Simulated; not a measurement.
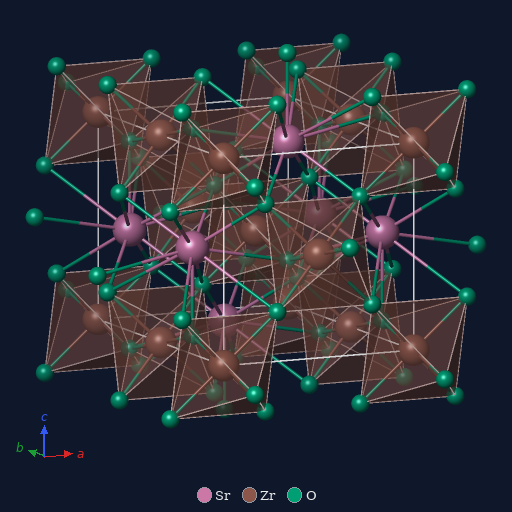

System: SrZrO₃, space group Imma (No. 74). The picture shows the conventional cell.

Input file:
```
crystal:
  lattice:
    - [-2.8977667549, 4.0675261102, 2.9067857342]
    - [2.8977667549, -4.0675261102, 2.9067857342]
    - [2.8977667549, 4.0675261102, -2.9067857342]
  atoms:
    - { symbol: Sr, position: [0.2381323299, 0.4881323299, 0.75] }
    - { symbol: Sr, position: [0.7618676701, 0.5118676701, 0.25] }
    - { symbol: Zr, position: [0.5, 0.0, 0.5] }
    - { symbol: Zr, position: [0.0, 0.0, 0.0] }
    - { symbol: O, position: [0.6646436403, 0.9146436403, 0.75] }
    - { symbol: O, position: [0.3353563597, 0.0853563597, 0.25] }
    - { symbol: O, position: [0.2027872729, 0.5, 0.2027872729] }
    - { symbol: O, position: [0.7972127271, 0.0, 0.2972127271] }
    - { symbol: O, position: [0.2027872729, 0.0, 0.7027872729] }
    - { symbol: O, position: [0.7972127271, 0.5, 0.7972127271] }
kpoints:
  mp_grid: { grid: [6, 6, 6] }
hamiltonian:
  xc: pbesol
scf:
  occupations: { method: fixed }
phonons:
  method: dfpt
  dielectric: true
  qpoints: [[0, 0, 0]]
  rigid_motions: translations
```

Run as:
```bash
dft run input.yaml --threads 4 --pin off --max-ram 6451MiB --backend cpu --events-out ev --progress --plain --runs-dir out
```

Computed with an electronic-structure code: perturbation theory at the zone centre of a relaxed insulator, optical modes (intensities summed over a level), dielectric tensors and Born charges, a negative frequency is imaginary, spin-unpolarised plane waves. Level: PBEsol.

periodic directions 3; potentials PAW; wave cutoff 420 eV; k mesh 6×6×6.

What does the calculation give for the infrared spectrum of the zone-centre phonons?

The strongest infrared line is at 216.7 cm⁻¹, followed by 191.8 (83 % of it), 211.8 (79 % of it) and 495.3 (77 % of it).

| frequency (cm⁻¹) | infrared ((debye/Å)²/amu) |
| --- | --- |
| 72.9 | 0 |
| 77.3 | 17.4 |
| 92.0 | 0 |
| 130.2 | 0 |
| 139.7 | 13.5 |
| 144.8 | 0 |
| 148.1 | 0 |
| 169.0 | 3.11 |
| 185.5 | 0.195 |
| 191.8 | 45.2 |
| 211.8 | 43.2 |
| 216.7 | 54.5 |
| 217.2 | 0 |
| 265.5 | 0 |
| 278.2 | 0.413 |
| 306.7 | 0 |
| 321.4 | 10.6 |
| 330.0 | 15.1 |
| 366.8 | 0 |
| 377.2 | 0 |
| 406.5 | 0 |
| 485.0 | 34.2 |
| 495.3 | 41.9 |
| 523.0 | 33.4 |
| 544.0 | 0 |
| 552.2 | 0 |
| 786.6 | 0 |

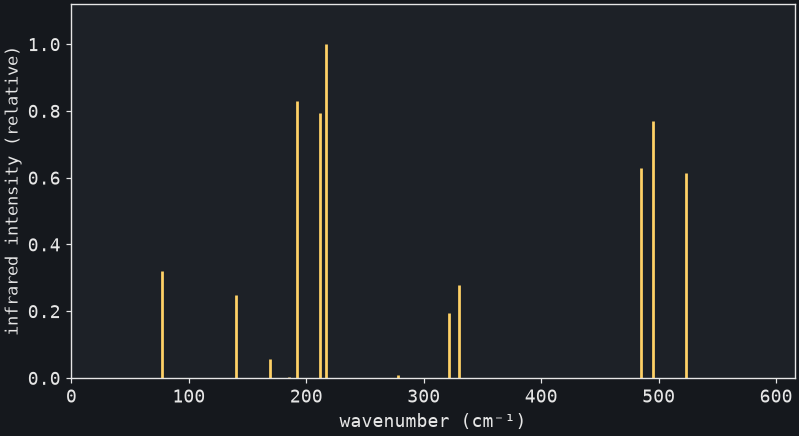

The spectrum is scaled to its strongest line. These are zero-field (TO) frequencies; inactive modes don't show.

Cost: the PBEsol phonon run behind this took 6.8 min of wall time on 4 threads of Arm Neoverse V2, with a peak memory of 3.2 GiB. The host was shared with other jobs. The program was a development build.
